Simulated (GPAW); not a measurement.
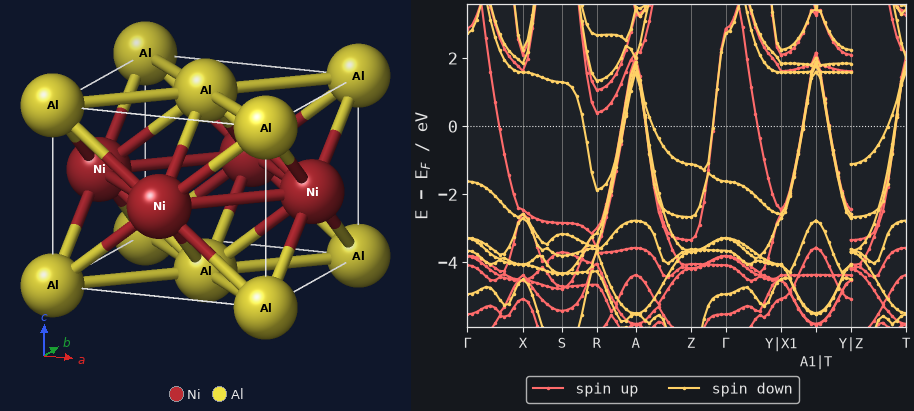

Band structure, beside the structure. Energies are counted from the Fermi level.

Calculation on NiAl, space group Cmmm, close to P4/mmm, 2 atoms in the primitive cell; a = 2.75 Å, b = 2.75 Å, c = 3.10 Å, α = 90.00°, β = 90.00°, γ = 90.43°.

Computed with GPAW 26.7.0: PBEsol, Ni d U = 8 eV, PAW data sets generated in the run's folder for this functional, collinear spin, ferromagnetic start, no spin-orbit coupling, 7×7×6 k mesh, 600 eV cutoff, Fermi-Dirac smearing of 0.05 eV.

Does this material conduct, going by its bands?

A metal: 2 spin-up and 3 spin-down bands cross the Fermi level along this path.

Which levels at X lie nearest to the Fermi level?

At X the nearest levels lie 2.45 eV below and 1.58 eV above the Fermi level.

On which lines of the path do bands cross the Fermi level?

Bands cross the Fermi level on Γ–X, S–R, R–A, A–Z, Z–Γ, Γ–Y, X1–A1, T–Y and Z–T, and not on X–S.

The run ends ferromagnetic, with 0.42 μB a cell. The U is typed as a test and isn't derived for this compound. The magnetic state is the one that this start led to; another may lie lower. The k mesh is thin for a metal, so its Fermi level is uncertain. The cell comes from a database of computed structures, and whether it is the stable form of this composition wasn't checked. Bands are joined in order of energy, so crossings between the computed points show as kinks or gaps. In reduced coordinates of the cell that was run, X is (0.496, 0.496, 0), S is (0, 0.5, 0), R is (0, 0.5, 0.5), A is (0.496, 0.496, 0.5), Z is (0, 0, 0.5), Y is (−0.5, 0.5, 0), X1 is (−0.496, 0.504, 0), A1 is (−0.496, 0.504, 0.5) and T is (−0.5, 0.5, 0.5).

Time and hardware: the PBEsol+U band structure behind this (2 atoms in its input) needed 71 s on one thread of Arm Neoverse V2. The host was shared with other jobs, which can slow a run.
